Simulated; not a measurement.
**Sn$_{16}$TeSe$_{15}$: field-gradient calculation (part 1 of 2)**

- system: Sn$_{16}$TeSe$_{15}$ (defect cell, 32 atoms in the cell)
- method: DFT, PBE, plane waves, PAW, no spin polarisation

The structure derives from a Materials Project entry. Figures and captions count atoms from 1; the log counts them from 0 in places.

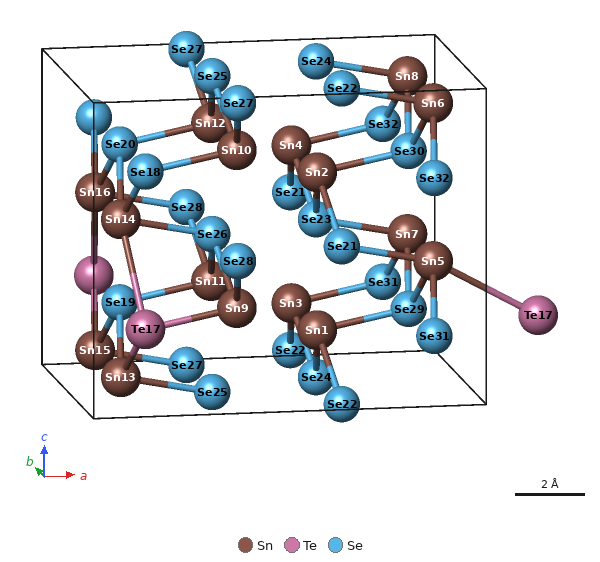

The input geometry (ball-and-stick view of the cell of the calculation, seen slightly off an axis; bonded neighbours outside the cell are drawn too; atoms are numbered from 1 in the order of the input).

Key numbers

```json
{"quantity": "outcome", "value": "converged"}
{"quantity": "electrons treated", "value": "480"}
{"quantity": "free energy", "value": "−185416.6072 eV"}
{"quantity": "Fermi energy", "value": "8.716 eV"}
{"quantity": "pressure", "value": "1.81 GPa"}
{"quantity": "field gradient V_zz (10²¹ V/m²)", "value": "Sn −10.44, Sn −10.62, Sn −10.44, Sn −10.62, Sn −10.48, Sn −10.83, Sn −10.64, Sn −10.36 (the first 8 of 32 sites)"}
{"quantity": "largest force (length of the vector)", "value": "1.561 eV/Å"}
{"quantity": "hardware", "value": "4 threads of Intel Xeon @ 2.50GHz (Skylake/Cascade Lake), 160 GiB of memory available, shared host"}
{"quantity": "wall time", "value": "2.1 min (CPU time 7.7 min)"}
{"quantity": "peak memory", "value": "5.4 GiB"}
```

Notes

Settings chosen away from the usual ones: scf.mixing.algorithm = "msr1", scf.mixing.beta = 0.9, scf.mixing.ndim = 16, scf.occupations.method = "fermi_dirac", scf.occupations.width = 0.2. These settings are looser than, or depart from, a standard set-up, so the numbers are not reference values for this system. Warnings of the run: the field gradients leave out spin–orbit coupling.

Input file
```yaml
crystal:
  lattice:
    - [11.6644585, 0.0, 0.0]
    - [0.0, 8.2525019, 0.0]
    - [0.0, 0.0, 9.4018149]
  atoms:
    - { symbol: Sn, position: [0.61878685, 0.375, 0.18827715] }
    - { symbol: Sn, position: [0.61878685, 0.375, 0.68827715] }
    - { symbol: Sn, position: [0.61878685, 0.875, 0.18827715] }
    - { symbol: Sn, position: [0.61878685, 0.875, 0.68827715] }
    - { symbol: Sn, position: [0.88121315, 0.125, 0.43827715] }
    - { symbol: Sn, position: [0.88121315, 0.125, 0.93827715] }
    - { symbol: Sn, position: [0.88121315, 0.625, 0.43827715] }
    - { symbol: Sn, position: [0.88121315, 0.625, 0.93827715] }
    - { symbol: Sn, position: [0.38121315, 0.125, 0.31172285] }
    - { symbol: Sn, position: [0.38121315, 0.125, 0.81172285] }
    - { symbol: Sn, position: [0.38121315, 0.625, 0.31172285] }
    - { symbol: Sn, position: [0.38121315, 0.625, 0.81172285] }
    - { symbol: Sn, position: [0.11878685, 0.375, 0.06172285] }
    - { symbol: Sn, position: [0.11878685, 0.375, 0.56172285] }
    - { symbol: Sn, position: [0.11878685, 0.875, 0.06172285] }
    - { symbol: Sn, position: [0.11878685, 0.875, 0.56172285] }
    - { symbol: Te, position: [0.14855303, 0.125, 0.2545909] }
    - { symbol: Se, position: [0.14855303, 0.125, 0.7545909] }
    - { symbol: Se, position: [0.14855303, 0.625, 0.2545909] }
    - { symbol: Se, position: [0.14855303, 0.625, 0.7545909] }
    - { symbol: Se, position: [0.64855303, 0.125, 0.4954091] }
    - { symbol: Se, position: [0.64855303, 0.125, 0.9954091] }
    - { symbol: Se, position: [0.64855303, 0.625, 0.4954091] }
    - { symbol: Se, position: [0.64855303, 0.625, 0.9954091] }
    - { symbol: Se, position: [0.35144697, 0.375, 0.0045909] }
    - { symbol: Se, position: [0.35144697, 0.375, 0.5045909] }
    - { symbol: Se, position: [0.35144697, 0.875, 0.0045909] }
    - { symbol: Se, position: [0.35144697, 0.875, 0.5045909] }
    - { symbol: Se, position: [0.85144697, 0.375, 0.2454091] }
    - { symbol: Se, position: [0.85144697, 0.375, 0.7454091] }
    - { symbol: Se, position: [0.85144697, 0.875, 0.2454091] }
    - { symbol: Se, position: [0.85144697, 0.875, 0.7454091] }
kpoints:
  mp_grid: { grid: [2, 3, 2] }
scf:
  occupations: { method: fermi_dirac, width: 0.2 }
  mixing: { algorithm: msr1, beta: 0.9, ndim: 16 }
hamiltonian:
  xc: pbe
  pseudopotentials: { kind: paw }
output:
  forces: true
  stress: true
  populations: true
  efg: { quadrupole_moments_barn: { Sn: -0.132 }, contact_densities: true }
```

Launched with:
```bash
dft run input.yaml --threads 4 --pin off --max-ram 8192MiB --backend cpu --events-out ev --progress --plain --runs-dir out
```

Output
```
band count auto-derived: 301 (N_el = 480.0; filled up to band 240; 288 by the electrons, moments and atoms)
Sn, Te: output.efg is read without spin–orbit coupling, which moves field gradients at and beside such atoms by some per cent and up to a factor of two; PAW files take it under magnetization.noncollinear and magnetization.spin_orbit
Engine: dft, x86_64-unknown-linux-gnu
Pseudopotentials: kind: paw
Pseudopotential: Sn, paw, valence charge 14, recommended cutoff 420 eV (normal), Sn.paw
Pseudopotential: Te, paw, valence charge 16, recommended cutoff 420 eV (normal), Te.paw
Pseudopotential: Se, paw, valence charge 16, recommended cutoff 420 eV (normal), Se.paw
Functional definition: PBE
  parameter kappa = 0.804
  parameter beta = 0.06672455060314922
  exchange = pbe_x(kappa = kappa, mu = beta*pi^2/3)
  correlation = pbe_c(beta = beta)
Crystal: 32 atoms, lattice volume = 905.028 Å³
Basis set: ecut = 420 eV, 17667 PW (Γ), exchange–correlation on 160×120×128 points (8 copies of the dense FFT grid, shifted against one another)
Bands: 301, of which v1, the nominal top of the filled ones, is band 240 counted from 1 (239 counted from 0)
Symmetry: 2 space group operations
Space group: Pm (ITA 6), of the structure as read, at distance tolerance 9.7e-5 Å
k-points: 8 of 12
Non-local potential: Sn, projectors of the file, l = 0: 2, l = 1: 2, l = 2: 2, l = 3: 2
Non-local potential: Te, projectors of the file, l = 0: 2, l = 1: 2, l = 2: 2, l = 3: 2
Non-local potential: Se, projectors of the file, l = 0: 2, l = 1: 2, l = 2: 3, l = 3: 1
PAW form: soft (Blöchl's): semilocal exchange-correlation on the pseudo side does not see the compensation charge
PAW one-centre angular grid: Sn, 590 points (default); XC on 64 Gauss nodes
PAW one-centre angular grid: Te, 590 points (default); XC on 64 Gauss nodes
PAW one-centre angular grid: Se, 590 points (default); XC on 64 Gauss nodes
Initial density: superposition of atomic densities (neutral atoms: chi_scale 0, normalization atom), corrected by the library's trained network
Initial wavefunctions: pseudopotential atomic-orbital guess
Functional: x = pbe(κ = 0.804, μ = 0.2195149727645171), c = pbe(β = 0.06672455060314922)
SCF iter   1: F=—  HF=-185416.616162 eV  |F-HF|=—  |Δ(HF+E_count)|=         —  Δρ=1.54e-3  dr2=4.30e-2  ethr=1.77e-3  ⟨swp⟩=8.4  Hψ=9954  notcnv=0  defer=3
preconditioner: auto → Resta (q_TF=auto, 2.455 Å⁻¹)  ε∞=2.6  [insulator: Δε(μ)=0.821 eV  Ē_g=17.338 eV  σ=0.200 eV  W_gap=0.75  n_scr=232 (ndim 16)  ℏωp=22.1 eV  f_vac=0.005  D(μ)=1.86/eV (n_scr^D=2)  ε∞_Penn≈2.6]
SCF iter   2: F=—  HF=-185416.613354 eV  |F-HF|=—  |Δ(HF+E_count)|=   2.81e-3  Δρ=1.12e-3  dr2=2.25e-2  ethr=8.95e-6  ⟨swp⟩=2.1  Hψ=4094  notcnv=0  defer=3
SCF iter   3: F=—  HF=-185416.606962 eV  |F-HF|=—  |Δ(HF+E_count)|=   6.39e-3  Δρ=2.60e-4  dr2=7.51e-4  ethr=4.69e-6  ⟨swp⟩=2.0  Hψ=3645  notcnv=0  defer=3
SCF iter   4: F=—  HF=-185416.607228 eV  |F-HF|=—  |Δ(HF+E_count)|=   2.65e-4  Δρ=1.18e-4  dr2=5.20e-4  ethr=1.56e-7  ⟨swp⟩=2.0  Hψ=4382  notcnv=0  defer=3
SCF iter   5: F=—  HF=-185416.607186 eV  |F-HF|=—  |Δ(HF+E_count)|=   4.16e-5  Δρ=4.38e-5  dr2=7.00e-5  ethr=1.08e-7  ⟨swp⟩=2.0  Hψ=4225  notcnv=0  defer=3
SCF iter   6: F=—  HF=-185416.607164 eV  |F-HF|=—  |Δ(HF+E_count)|=   2.24e-5  Δρ=1.96e-5  dr2=1.59e-5  ethr=1.46e-8  ⟨swp⟩=2.0  Hψ=4259  notcnv=0  defer=3
SCF iter   7: F=—  HF=-185416.607164 eV  |F-HF|=—  |Δ(HF+E_count)|=   1.09e-7  Δρ=8.83e-6  dr2=3.07e-6  ethr=3.31e-9  ⟨swp⟩=2.0  Hψ=2579  notcnv=0  defer=3
SCF iter   8: F=—  HF=-185416.607164 eV  |F-HF|=—  |Δ(HF+E_count)|=   1.50e-7  Δρ=3.65e-6  dr2=1.28e-7  ethr=6.40e-10  ⟨swp⟩=2.0  Hψ=2550  notcnv=0  defer=3
SCF iter   9: F=-185416.607164 eV  HF=-185416.607164 eV  |F-HF|=8.18e-9  |Δ(HF+E_count)|=   1.54e-7  Δρ=1.36e-6  dr2=3.39e-8  ethr=2.08e-11  ⟨swp⟩=10.5  Hψ=9720  notcnv=0
SCF 1 converged in 9 iterations: F = -185416.607164 eV  dr2 = 3.39e-8
  greatest PAW one-centre occupation: 1.000 electrons in one spin orbital (limit 2), on the Se atom at site 19 (counted from 0), in its partial waves of l = 2
SCF converged after 9 iterations
Free energy (F): -185416.607164 eV
Harris-Foulkes:  -185416.607164 eV  (|F-HF|=8.18e-9)
Internal energy: -185416.254913 eV  (E = F + TS)
E sigma→0 (E₀):  -185416.431039 eV
Entropy (-TS):   -0.352251 eV (-11.008 meV/atom)
Fermi energy:    8.716121 eV
--- Per-component energies (eV) ---
  E_band       = -7697.958082
  E_kinetic    = 4926.578283
  E_local      = -53944.149383  (includes V_loc(G=0)·N_el)
  E_nonlocal   = -9769.109287
  E_hartree    = 28462.171027
  E_xc         = -7816.892784
  E_vxc        = -3119.226555  (∫ρ·V_xc dr)
  E_paw        = -99473.883516  (= ΣΔE_a)
  E_vpaw       = -2716.376081  (= ΣTr[D̂ρ^β])
  E_aug_tail   = -0.009320  (compensation charges beyond the density's cutoff)
  E_ewald      = -47800.959933
  E_smearing   = -0.352251  (= −TS)
  E_closure    = 0.000000  (closes the sum)
  Σ components = -185416.607164   (vs F -185416.607164, Δ=0.00e0)
--- Forces (eV/Å), atoms counted from 1 ---
  atom   1  Sn    -0.15109567    -0.00333259     0.15676955
  atom   2  Sn    -0.12060171    -0.00385133     0.15739780
  atom   3  Sn    -0.15109567     0.00333259     0.15676955
  atom   4  Sn    -0.12060171     0.00385133     0.15739780
  atom   5  Sn     0.02996344     0.00000000     0.22475216
  atom   6  Sn     0.12308099     0.00000000     0.13277831
  atom   7  Sn     0.12759360     0.00000000     0.16576760
  atom   8  Sn     0.15811047     0.00000000     0.17107266
  atom   9  Sn     1.27188059     0.00000000     0.05895837
  atom  10  Sn     0.14301602     0.00000000    -0.16236793
  atom  11  Sn     0.15062371     0.00000000    -0.16219351
  atom  12  Sn     0.12418215     0.00000000    -0.17347308
  atom  13  Sn    -0.29810558     0.86277927    -0.93639697
  atom  14  Sn    -0.13656786     0.08198437    -0.05370335
  atom  15  Sn    -0.29810558    -0.86277927    -0.93639697
  atom  16  Sn    -0.13656786    -0.08198437    -0.05370335
  atom  17  Te    -0.90092948     0.00000000     1.27522367
  atom  18  Se    -0.12979852     0.00000000     0.15942434
  atom  19  Se    -0.12585001     0.00000000     0.20839165
  atom  20  Se    -0.11450709     0.00000000     0.12310294
  atom  21  Se    -0.10160368     0.00000000    -0.16180325
  atom  22  Se    -0.10783391     0.00000000    -0.16966001
  atom  23  Se    -0.11610702     0.00000000    -0.16942482
  atom  24  Se    -0.14160415     0.00000000    -0.18111025
  atom  25  Se     0.13982047     0.00759941     0.16288418
  atom  26  Se     0.13731827     0.00968485     0.18237886
  atom  27  Se     0.13982047    -0.00759941     0.16288418
  atom  28  Se     0.13731827    -0.00968485     0.18237886
  atom  29  Se     0.12346817     0.00720024    -0.16813722
  atom  30  Se     0.11065405    -0.01159748    -0.17092159
  atom  31  Se     0.12346817    -0.00720024    -0.16813722
  atom  32  Se     0.11065405     0.01159748    -0.17092159
  max |Σ_I F_I| component: 1.86e-5 eV/Å
--- Stress (GPa, compression-positive) ---
        1.930112       0.000000       0.159642
        0.000000       1.981742       0.000000
        0.159642       0.000000       1.505849
  P = ⅓ Tr σ = 1.8059 GPa (18.059 kbar)
--- PAW observables at the nuclei: V_zz in 10²¹ V/m², potentials from the cell's mean, atoms counted from 1 ---
  atom   1  Sn V_zz =   -10.437489   η = 0.4190   by run symmetry: allowed   C_q = +33.3138 MHz
            electrostatic potential = -8171.090149 V   contact ρ = 1236459.928913 e/Å³
  atom   2  Sn V_zz =   -10.620422   η = 0.4019   by run symmetry: allowed   C_q = +33.8977 MHz
            electrostatic potential = -8171.089506 V   contact ρ = 1236459.265980 e/Å³
  atom   3  Sn V_zz =   -10.437489   η = 0.4190   by run symmetry: allowed   C_q = +33.3138 MHz
            electrostatic potential = -8171.090149 V   contact ρ = 1236459.928913 e/Å³
  atom   4  Sn V_zz =   -10.620422   η = 0.4019   by run symmetry: allowed   C_q = +33.8977 MHz
            electrostatic potential = -8171.089506 V   contact ρ = 1236459.265980 e/Å³
  atom   5  Sn V_zz =   -10.480006   η = 0.3283   by run symmetry: allowed   C_q = +33.4495 MHz
            electrostatic potential = -8171.093053 V   contact ρ = 1236459.000667 e/Å³
  atom   6  Sn V_zz =   -10.830883   η = 0.3977   by run symmetry: allowed   C_q = +34.5694 MHz
            electrostatic potential = -8171.077178 V   contact ρ = 1236458.135489 e/Å³
  atom   7  Sn V_zz =   -10.635899   η = 0.3917   by run symmetry: allowed   C_q = +33.9471 MHz
            electrostatic potential = -8171.080219 V   contact ρ = 1236459.421199 e/Å³
  atom   8  Sn V_zz =   -10.362461   η = 0.4037   by run symmetry: allowed   C_q = +33.0743 MHz
            electrostatic potential = -8171.114353 V   contact ρ = 1236461.097925 e/Å³
  atom   9  Sn V_zz =   -13.210383   η = 0.0125   by run symmetry: allowed   C_q = +42.1642 MHz
            electrostatic potential = -8171.130304 V   contact ρ = 1236455.427814 e/Å³
  atom  10  Sn V_zz =   -10.524756   η = 0.4097   by run symmetry: allowed   C_q = +33.5923 MHz
            electrostatic potential = -8171.074131 V   contact ρ = 1236459.598627 e/Å³
  atom  11  Sn V_zz =   -10.582386   η = 0.4079   by run symmetry: allowed   C_q = +33.7763 MHz
            electrostatic potential = -8171.073385 V   contact ρ = 1236459.672973 e/Å³
  atom  12  Sn V_zz =   -10.674005   η = 0.4030   by run symmetry: allowed   C_q = +34.0687 MHz
            electrostatic potential = -8171.092299 V   contact ρ = 1236459.549550 e/Å³
  atom  13  Sn V_zz =   -12.078659   η = 0.6533   by run symmetry: allowed   C_q = +38.5520 MHz
            electrostatic potential = -8171.129096 V   contact ρ = 1236455.084389 e/Å³
  atom  14  Sn V_zz =   -10.409455   η = 0.4140   by run symmetry: allowed   C_q = +33.2243 MHz
            electrostatic potential = -8171.075870 V   contact ρ = 1236457.791394 e/Å³
  atom  15  Sn V_zz =   -12.078659   η = 0.6533   by run symmetry: allowed   C_q = +38.5520 MHz
            electrostatic potential = -8171.129096 V   contact ρ = 1236455.084389 e/Å³
  atom  16  Sn V_zz =   -10.409455   η = 0.4140   by run symmetry: allowed   C_q = +33.2243 MHz
            electrostatic potential = -8171.075870 V   contact ρ = 1236457.791394 e/Å³
  atom  17  Te V_zz =   -12.191034   η = 0.1099   by run symmetry: allowed
            electrostatic potential = -8647.159929 V   contact ρ = 1468733.310927 e/Å³
  atom  18  Se V_zz =    -8.198878   η = 0.1135   by run symmetry: allowed
            electrostatic potential = -4711.093720 V   contact ρ = 262887.293686 e/Å³
  atom  19  Se V_zz =    -8.545377   η = 0.0093   by run symmetry: allowed
            electrostatic potential = -4711.087457 V   contact ρ = 262887.259132 e/Å³
  atom  20  Se V_zz =    -8.461256   η = 0.0856   by run symmetry: allowed
            electrostatic potential = -4711.126118 V   contact ρ = 262887.483226 e/Å³
  atom  21  Se V_zz =    -8.445036   η = 0.1033   by run symmetry: allowed
            electrostatic potential = -4711.134987 V   contact ρ = 262887.143766 e/Å³
  atom  22  Se V_zz =    -8.014747   η = 0.1288   by run symmetry: allowed
            electrostatic potential = -4711.118141 V   contact ρ = 262887.098054 e/Å³
  atom  23  Se V_zz =    -8.143355   η = 0.1075   by run symmetry: allowed
            electrostatic potential = -4711.123413 V   contact ρ = 262887.085113 e/Å³
  atom  24  Se V_zz =    -8.125107   η = 0.0729   by run symmetry: allowed
            electrostatic potential = -4711.145759 V   contact ρ = 262887.011340 e/Å³
  atom  25  Se V_zz =    -8.112432   η = 0.1610   by run symmetry: allowed
            electrostatic potential = -4711.104565 V   contact ρ = 262887.180600 e/Å³
  atom  26  Se V_zz =    -8.261180   η = 0.0884   by run symmetry: allowed
            electrostatic potential = -4711.100595 V   contact ρ = 262887.251177 e/Å³
  atom  27  Se V_zz =    -8.112432   η = 0.1610   by run symmetry: allowed
            electrostatic potential = -4711.104565 V   contact ρ = 262887.180600 e/Å³
  atom  28  Se V_zz =    -8.261180   η = 0.0884   by run symmetry: allowed
            electrostatic potential = -4711.100595 V   contact ρ = 262887.251177 e/Å³
  atom  29  Se V_zz =    -8.109355   η = 0.0882   by run symmetry: allowed
            electrostatic potential = -4711.115894 V   contact ρ = 262887.052072 e/Å³
  atom  30  Se V_zz =    -8.069703   η = 0.1203   by run symmetry: allowed
            electrostatic potential = -4711.129739 V   contact ρ = 262887.060924 e/Å³
  atom  31  Se V_zz =    -8.109355   η = 0.0882   by run symmetry: allowed
            electrostatic potential = -4711.115894 V   contact ρ = 262887.052072 e/Å³
  atom  32  Se V_zz =    -8.069703   η = 0.1203   by run symmetry: allowed
            electrostatic potential = -4711.129739 V   contact ρ = 262887.060924 e/Å³
--- Band table (eV; the first three rows and the last of 8) ---
```
